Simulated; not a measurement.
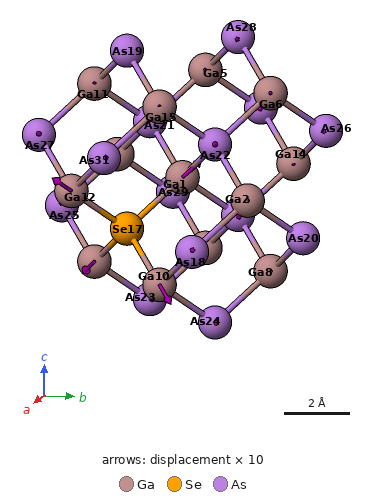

A relaxation of a defect cell of composition Ga$_{16}$As$_{15}$Se. The starting structure is drawn; purple arrows show the displacements, magnified 10 times.

A ball-and-stick model of the atoms within 5.0 Å of the atom that moves most (axes of the conventional cell (2 times the calculation's cell)), seen slightly off an axis. Lengths and directions refer to the drawn axes.

All numbers below come from an electronic-structure code, DFT PBEsol, scalar-relativistic, plane waves, PAW.

The input:
```yaml
crystal:
  lattice:
    - [5.6578590329, 5.6578590329, -5.6578590329]
    - [-5.6578590329, -5.6578590329, -5.6578590329]
    - [-5.6578590329, 5.6578590329, 5.6578590329]
  atoms:
    - { symbol: Ga, position: [0.25, 0.5, 0.25], spin: 0.2 }
    - { symbol: Ga, position: [0.5, 0.25, 0.25] }
    - { symbol: Ga, position: [0.75, 0.0, 0.25] }
    - { symbol: Ga, position: [0.75, 0.5, 0.75] }
    - { symbol: Ga, position: [0.0, 0.5, 0.5] }
    - { symbol: Ga, position: [0.25, 0.25, 0.5] }
    - { symbol: Ga, position: [0.5, 0.0, 0.5] }
    - { symbol: Ga, position: [0.75, 0.75, 0.5] }
    - { symbol: Ga, position: [1.0, 0.75, 0.25] }
    - { symbol: Ga, position: [0.5, 0.5, 0.0], spin: 0.2 }
    - { symbol: Ga, position: [0.75, 0.25, 0.0] }
    - { symbol: Ga, position: [0.0, 0.25, 0.75], spin: 0.2 }
    - { symbol: Ga, position: [0.25, 1.0, 0.75] }
    - { symbol: Ga, position: [0.5, 0.75, 0.75] }
    - { symbol: Ga, position: [0.0, 0.0, 0.0] }
    - { symbol: Ga, position: [0.25, 0.75, 0.0], spin: 0.2 }
    - { symbol: Se, position: [0.25, 0.5, 0.0], spin: 0.2 }
    - { symbol: As, position: [0.5, 0.25, 0.0] }
    - { symbol: As, position: [0.75, 0.0, 0.0] }
    - { symbol: As, position: [0.75, 0.5, 0.5] }
    - { symbol: As, position: [0.0, 0.5, 0.25] }
    - { symbol: As, position: [0.25, 0.25, 0.25] }
    - { symbol: As, position: [0.5, 0.0, 0.25] }
    - { symbol: As, position: [0.75, 0.75, 0.25] }
    - { symbol: As, position: [0.0, 0.75, 0.0] }
    - { symbol: As, position: [0.5, 0.5, 0.75] }
    - { symbol: As, position: [0.75, 0.25, 0.75] }
    - { symbol: As, position: [0.0, 0.25, 0.5] }
    - { symbol: As, position: [0.25, 0.0, 0.5] }
    - { symbol: As, position: [0.5, 0.75, 0.5] }
    - { symbol: As, position: [0.0, 0.0, 0.75] }
    - { symbol: As, position: [0.25, 0.75, 0.75] }
  host:
    lattice:
      - [0.0, 2.8289295164, 2.8289295164]
      - [2.8289295164, 0.0, 2.8289295164]
      - [2.8289295164, 2.8289295164, 0.0]
    atoms:
      - { symbol: Ga, position: [0.0, 0.0, 0.0] }
      - { symbol: As, position: [0.25, 0.25, 0.25] }
basis:
  ecutwfc: 420
  xc_grid: 2
kpoints:
  mp_grid: { grid: [2, 2, 2], shift: [0.5, 0.5, 0.5] }
hamiltonian:
  xc: pbesol
scf:
  occupations: { method: gaussian, width: 0.02 }
  lower_state_search: "off"
output:
  forces: true
  stress: false
  eigenvalues: true
  populations: true
  charged_corrections:
    defect_position: [0.25, 0.5, 0.0]
    epsilon: [[16.1865, 0.0, 0.0], [0.0, 16.1865, 0.0], [0.0, 0.0, 16.1865]]
  write_density: true
  write_potential: true
  elf: true
  volumetric_format: npy
magnetization:
  spin_polarized: true
relax:
  adjacent_minimum: "off"
  f_tol: 0.03
  max_steps: 40
```

Launched with:
```bash
dft run input.yaml --threads 8 --pin off --max-ram 16384MiB --backend cpu --events-out ev --progress --plain --runs-dir out
```

> Atoms of which element are displaced furthest, and by how much?

Gallium: up to 0.088 Å, against 0.018 Å for arsenic.

> Describe the change and its energy.

The largest moves, 0.088 Å, are those of Ga1, Ga10, Ga12 and Ga16. Ga1 goes along [−1 1 1]. Largest moves by element: Ga 0.088 Å, As 0.018 Å. Se stays in place. The lattice vectors keep their values. Near-neighbour distances that change, for instance: Ga10–Se17 2.450 → 2.538 Å, Ga10–As18 2.450 → 2.438 Å, Ga11–As21 2.450 → 2.445 Å. Among the angles between lasting bonds that change: Ga1–As21–Ga5 109.5° → 107.1°, Se17–Ga1–As21 109.5° → 107.3°, As21–Ga1–As22 109.5° → 111.6°. The energy falls by 0.138 eV per cell of the calculation in 2 geometry steps. Largest force component: 0.46 eV/Å at the start, 0.0053 eV/Å at the end.

Timing: a run of the PBEsol relaxation behind this (32 atoms in its input) took 1.9 min of wall time on 8 threads of Arm Neoverse V2, with a peak memory of 3.9 GiB. The machine was shared, and the program was a development build.
